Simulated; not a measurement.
# Single-point calculation, with input and output: ZrO2

- system: ZrO2 (Fm-3m, 12 atoms in the cell)
- method: DFT PBE, scalar-relativistic, plane waves, PAW, no spin polarisation

The structure derives from a Materials Project entry. It belongs to a series of runs on one base structure; here: band edges sought over the zone. Figures and captions count atoms from 1; the log counts them from 0 in places.

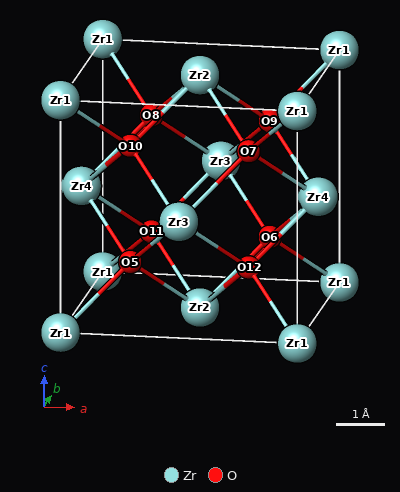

Fig. 1: The structure (ball-and-stick view of the cell of the calculation, seen slightly off an axis; atoms are numbered from 1 in the order of the input). An atom can appear more than once, as a periodic image. Near neighbours in the periodic cell (some may lie outside the picture): Zr has 8 O at 2.22 Å; O has 4 Zr at 2.22 Å.

**The input**
```yaml
crystal:
  lattice:
    - [5.1158283592, 0.0, 0.0]
    - [0.0, -5.1158283592, 0.0]
    - [0.0, 0.0, -5.1158283592]
  atoms:
    - { symbol: Zr, position: [0.0, 1.0, 1.0] }
    - { symbol: Zr, position: [0.5, 0.5, 1.0] }
    - { symbol: Zr, position: [0.5, 1.0, 0.5] }
    - { symbol: Zr, position: [0.0, 0.5, 0.5] }
    - { symbol: O, position: [0.25, 0.25, 0.25] }
    - { symbol: O, position: [0.75, 0.75, 0.25] }
    - { symbol: O, position: [0.75, 0.25, 0.75] }
    - { symbol: O, position: [0.25, 0.75, 0.75] }
    - { symbol: O, position: [0.75, 0.75, 0.75] }
    - { symbol: O, position: [0.25, 0.25, 0.75] }
    - { symbol: O, position: [0.25, 0.75, 0.25] }
    - { symbol: O, position: [0.75, 0.25, 0.25] }
basis:
  ecutwfc: 420
kpoints:
  mp_grid: { grid: [6, 6, 6] }
  band_path: { path: [VBM, CBM], npoints: 2 }
hamiltonian:
  xc: pbe
scf:
  occupations: { method: gaussian, width: 0.1 }
output:
  forces: true
  stress: true
  eigenvalues: true
checkpoint:
  read: start.run
  write: ck
  compress: false
  write_wavefunctions: false
  write_every: 100000
```

Run on 2 threads of Arm Neoverse V2, 24 GiB of memory available, shared host.

Launch command:
```bash
dft run input.yaml --threads 2 --pin off --max-ram 5120MiB --backend cpu --events-out ev --progress --plain --runs-dir out
```

**Log**
```
Engine: dft, aarch64-unknown-linux-gnu
Pseudopotentials: kind: paw
Pseudopotential: Zr, paw, valence charge 12, recommended cutoff 420 eV (normal), Zr.paw
Pseudopotential: O, paw, valence charge 6, recommended cutoff 420 eV (normal), O.paw
Functional definition: PBE
  parameter kappa = 0.804
  parameter beta = 0.06672455060314922
  exchange = pbe_x(kappa = kappa, mu = beta*pi^2/3)
  correlation = pbe_c(beta = beta)
Crystal: 12 atoms, lattice volume = 133.890 Å³
Basis set: ecut = 420 eV, 2601 PW (Γ), exchange–correlation on 72×72×72 points (8 copies of the dense FFT grid, shifted against one another)
Bands: 60, of which v1, the nominal top of the filled ones, is band 48 counted from 1 (47 counted from 0)
Symmetry: 192 space group operations
Space group: Fm-3m (ITA 225), of the structure as read, at distance tolerance 5.1e-5 Å
k-points: 20 of 216
Non-local potential: Zr, projectors of the file, l = 0: 3, l = 1: 2, l = 2: 2, l = 3: 2
Non-local potential: O, projectors of the file, l = 0: 2, l = 1: 2, l = 2: 1
PAW form: soft (Blöchl's): semilocal exchange-correlation on the pseudo side does not see the compensation charge
PAW one-centre angular grid: Zr, 590 points (default); XC on 64 Gauss nodes
PAW one-centre angular grid: O, 110 points (default); XC on 64 Gauss nodes
Initial density: read from a saved state, or passed on in memory by an earlier SCF of this step, an earlier step, the calling program or the single point that the run made first
Initial wavefunctions: pseudopotential atomic-orbital guess
Functional: x = pbe(κ = 0.804, μ = 0.2195149727645171), c = pbe(β = 0.06672455060314922)
iter 1 solved again at ethr=4.27e-9 eV; its pass at ethr=3.10e-3 eV (dr2=4.10e-6 eV) is discarded
SCF iter   1: F=—  HF=-21295.281359 eV  |F-HF|=—  |Δ(HF+E_count)|=         —  Δρ=1.09e-6  dr2=1.06e-9  ethr=4.27e-9  ⟨swp⟩=4.3  Hψ=8486  notcnv=0
preconditioner: auto → Resta (q_TF=auto, 2.581 Å⁻¹)  ε∞=4.3  [insulator: Δε(μ)=3.317 eV  Ē_g=16.507 eV  σ=0.100 eV  W_gap=1.00  n_scr=32 (ndim 8)  ℏωp=30.1 eV  f_vac=0.026  D(μ)=0.00/eV (n_scr^D=0)  ε∞_Penn≈4.3]
SCF iter   2: F=-21295.281360 eV  HF=-21295.281360 eV  |F-HF|=2.33e-10  |Δ(HF+E_count)|=   5.30e-7  Δρ=4.66e-7  dr2=1.05e-10  ethr=1.11e-12  ⟨swp⟩=7.3  Hψ=3768  notcnv=0
SCF 1 converged in 2 iterations: F = -21295.281360 eV  dr2 = 1.05e-10
  greatest PAW one-centre occupation: 0.995 electrons in one spin orbital (limit 2), on the Zr atom at site 3 (counted from 0), in its partial waves of l = 0
NSCF: frozen V_eff on 20 k-points
NSCF: frozen V_eff on 20 k-points
NSCF: frozen V_eff on 10 k-points
NSCF: frozen V_eff on 3 k-points
NSCF: frozen V_eff on 3 k-points
NSCF: frozen V_eff on 3 k-points
NSCF: frozen V_eff on 3 k-points
NSCF: frozen V_eff on 3 k-points
SCF converged after 2 iterations
Free energy (F): -21295.281360 eV
Harris-Foulkes:  -21295.281360 eV  (|F-HF|=2.33e-10)
Internal energy: -21295.281360 eV  (E = F + TS)
E sigma→0 (E₀):  -21295.281360 eV
Fermi energy:    13.566001 eV
--- Per-component energies (eV) ---
  E_band       = -266.608809
  E_kinetic    = 2746.365876
  E_local      = -4606.691490  (includes V_loc(G=0)·N_el)
  E_nonlocal   = 684.410198
  E_hartree    = 1519.407002
  E_xc         = -1247.076714
  E_vxc        = -1530.319279  (∫ρ·V_xc dr)
  E_paw        = -13074.849070  (= ΣΔE_a)
  E_vpaw       = -599.208273  (= ΣTr[D̂ρ^β])
  E_aug_tail   = 0.019942  (compensation charges beyond the density's cutoff)
  E_ewald      = -7316.867104
  E_smearing   = -0.000000  (= −TS)
  E_closure    = -0.000000  (closes the sum)
  Σ components = -21295.281360   (vs F -21295.281360, Δ=0.00e0)
--- Forces (eV/Å), atoms counted from 1 ---
  atom   1  Zr     0.00000000    -0.00000000     0.00000000
  atom   2  Zr    -0.00000000    -0.00000000    -0.00000000
  atom   3  Zr     0.00000000    -0.00000000    -0.00000000
  atom   4  Zr     0.00000000    -0.00000000     0.00000000
  atom   5  O      0.00000000     0.00000000    -0.00000000
  atom   6  O     -0.00000000     0.00000000     0.00000000
  atom   7  O     -0.00000000    -0.00000000    -0.00000000
  atom   8  O     -0.00000000     0.00000000    -0.00000000
  atom   9  O     -0.00000000     0.00000000     0.00000000
  atom  10  O     -0.00000000     0.00000000    -0.00000000
  atom  11  O     -0.00000000    -0.00000000     0.00000000
  atom  12  O      0.00000000    -0.00000000     0.00000000
  max |Σ_I F_I| component: 1.77e-18 eV/Å
--- Stress (GPa, compression-positive) ---
        0.004141      -0.000000       0.000000
        0.000000       0.004141      -0.000000
        0.000000      -0.000000       0.004141
  P = ⅓ Tr σ = 0.0041 GPa (0.041 kbar)
--- Band table (eV; the first three rows and the last of 20) ---
  k-point 0: bands = ["-36.2470", "-36.1895", "-36.1895", "-36.1895", "-14.7532", "-14.7532", "-14.7532", "-14.2274", "-14.2274", "-14.2274", "-14.2274", "-14.2274", "-14.2274", "-14.0640", "-14.0640", "-14.0640", "-6.2184", "-4.8881", "-4.8881", "-4.8881", "-4.1827", "-4.1827", "-4.1827", "-3.7136", "6.0741", "6.0741", "6.0741", "6.7631", "6.7631", "6.7631", "8.7877", "8.7877", "8.7877", "8.7877", "8.7877", "8.7877", "10.4178", "10.4178", "10.4178", "10.4178", "10.4178", "10.4178", "11.3792", "11.3792", "11.3792", "11.9068", "11.9068", "11.9068", "15.2240", "15.2240", "15.6534", "15.6534", "15.6534", "16.5603", "16.5603", "16.5603", "17.5999", "17.5999", "17.5999", "18.3740"]
  k-point 1: bands = ["-36.2432", "-36.1934", "-36.1895", "-36.1895", "-14.7205", "-14.7205", "-14.7130", "-14.2654", "-14.2654", "-14.2283", "-14.2283", "-14.2166", "-14.2166", "-14.1174", "-14.0751", "-14.0751", "-6.0893", "-4.8372", "-4.8372", "-4.8221", "-4.3329", "-4.2266", "-4.2266", "-3.8090", "6.2222", "6.2222", "6.3439", "6.8429", "6.8429", "7.0362", "8.5033", "8.5033", "8.5539", "8.5539", "8.8851", "8.8851", "10.2965", "10.2965", "10.4472", "10.4472", "10.6658", "10.6658", "10.7916", "11.3828", "11.3977", "11.3977", "11.8598", "11.8598", "15.2990", "15.4767", "15.7408", "15.7810", "15.7810", "16.4517", "16.5581", "16.5581", "17.6451", "17.6451", "18.0403", "18.7062"]
  k-point 2: bands = ["-36.2327", "-36.2039", "-36.1895", "-36.1895", "-14.6293", "-14.6293", "-14.5993", "-14.3669", "-14.3669", "-14.2569", "-14.2301", "-14.2301", "-14.1870", "-14.1870", "-14.1053", "-14.1053", "-5.7349", "-4.7281", "-4.7009", "-4.7009", "-4.6343", "-4.3487", "-4.3487", "-4.0540", "6.6435", "6.6435", "7.0805", "7.0805", "7.1023", "7.8020", "7.9709", "7.9709", "7.9720", "7.9720", "9.1607", "9.1607", "9.5472", "9.9741", "9.9741", "10.2160", "10.5122", "10.5122", "11.0697", "11.0697", "11.4142", "11.4142", "11.7620", "11.7620", "15.5124", "15.8591", "15.9304", "16.0642", "16.0642", "16.1728", "16.5151", "16.5151", "17.7924", "17.7924", "18.4534", "18.4534"]
  k-point 19: bands = ["-36.2038", "-36.2038", "-36.2038", "-36.2038", "-14.7022", "-14.7022", "-14.7022", "-14.7022", "-14.1297", "-14.1297", "-14.1297", "-14.1297", "-14.1297", "-14.1297", "-14.1297", "-14.1297", "-5.2686", "-5.2686", "-5.2686", "-5.2686", "-4.0912", "-4.0912", "-4.0912", "-4.0912", "7.7644", "7.7644", "7.7644", "7.7644", "7.7644", "7.7644", "7.7644", "7.7644", "9.4078", "9.4078", "9.4078", "9.4078", "9.4470", "9.4470", "9.4470", "9.4470", "10.2784", "10.2784", "10.2784", "10.2784", "10.2784", "10.2784", "10.2784", "10.2784", "15.8425", "15.8425", "15.8425", "15.8425", "15.8425", "15.8425", "15.8425", "15.8425", "17.8507", "17.8507", "17.8507", "17.8507"]
```

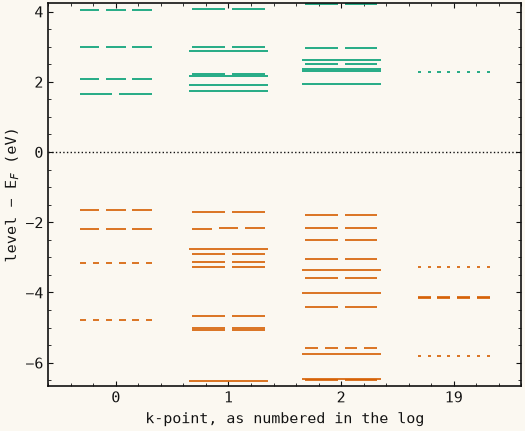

Fig. 2: Kohn–Sham levels near the Fermi level (dotted) at the few k-points that the log prints; levels within 0.02 eV of each other stand side by side. Among these points the highest filled and lowest empty levels are 3.32 eV apart, which is the gap on the mesh.

**Key numbers**

| quantity | value |
| --- | --- |
| outcome | converged |
| space group (tolerance 0.01 Å) | Fm-3m (225) |
| electrons treated | 96 |
| free energy | −21295.2814 eV |
| Fermi energy | 13.566 eV |
| gap on the k-point mesh | 3.32 eV |
| gap on the band path | 3.32 eV |
| pressure | 0.00 GPa |
| largest force (length of the vector) | under 0.001 eV/Å |
| wall time | 9.2 s (CPU time 18 s) |
| peak memory | 0.46 GiB |
